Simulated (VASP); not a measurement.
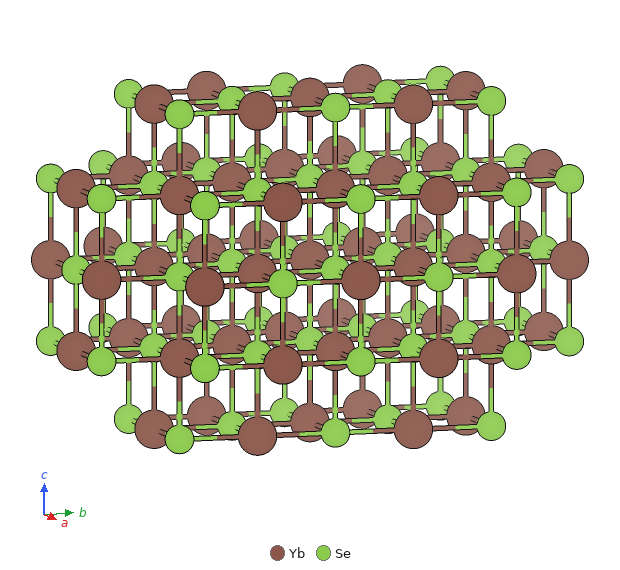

YbSe (space group Fm-3m, No. 225): an entry of the Crystallography Open Database, as set up for an electronic-structure calculation.

Bonds are taken as Se–Yb below 3.3 Å. Simplification: prune 0- and 1-connected atoms, fold 2-connected ones into links.

Q: What kind of net remains, and which atoms are its nodes?

A: A uninodal 6-connected, three-periodic net: Yb and Se are 6-connected nodes.

Q: Does the net have a name?

A: It is the pcu net, known from NaCl, ReO3 and the B-X framework of perovskite.

Q: Is the net interpenetrated?

A: It is a single net, without interpenetration.

Q: How many nodes does the smallest cycle have?

A: Four.

Timing: the PBE single point behind this (2 atoms in its input) took 2.1 min of wall time on one MPI rank of AMD EPYC 9R45 (Zen 5). Command: `mpirun -np 1 vasp_std > vasp.out`. The host was shared with other jobs.
